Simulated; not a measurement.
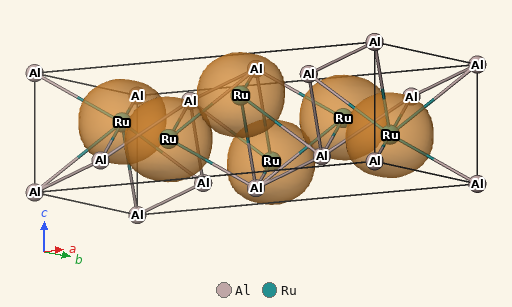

Figure. Al₃Ru₂. Isosurface of the valence charge density (pseudo) at 0.6 e/Å³ (orange), seen at an oblique angle. Sticks mark near contacts.

Space group C2/m; a point of a scan over the structure, not its minimum; a structure from a database of computed crystals, not necessarily the ambient phase; changed on purpose from its base cell (mode 4 frozen in at -0.150 Å, equal normal strain along x and y -0.0133); not relaxed (largest force 1.3 eV/Å); computed pressure about 7 GPa in this cell; computed without spin polarisation; PAW files of the earlier set (soft_1).

Computed with DFT PBEsol, scalar-relativistic, plane waves, PAW.

Core electrons are frozen (PAW), and the valence fields are smoothed inside the atomic spheres.

What does this surface tell about the bonding?

Answer. At this value the density breaks into separate islands; it holds about 65 % of the electrons treated as valence (semicore included). It bridges none of the near contacts. It is pinched off along the sampled Al–Ru (2.44 Å), Al–Al (2.60 Å), Al–Ru (2.53 Å) and Al–Ru (2.71 Å) contacts. On the grid the lowest density along these lines, outside the cores, is 0.35 e/Å³ (Al–Ru, 2.44 Å), 0.23 e/Å³ (Al–Al, 2.60 Å), 0.3 e/Å³ (Al–Ru, 2.53 Å) and 0.23 e/Å³ (Al–Ru, 2.71 Å).

Does the calculation make it a metal, or give it a gap?

Answer. It has no gap at the Fermi level at this level of theory.

Timing: the PBEsol single point behind this (5 atoms in its input) took 97 s on 4 threads of Arm Neoverse N1, with a peak memory of 1.8 GiB. Launch command: `dft run input.yaml --threads 4 --pin off --max-ram 8192MiB --backend cpu --events-out ev --progress --plain --runs-dir out`. The host was shared, and the program was a development build.
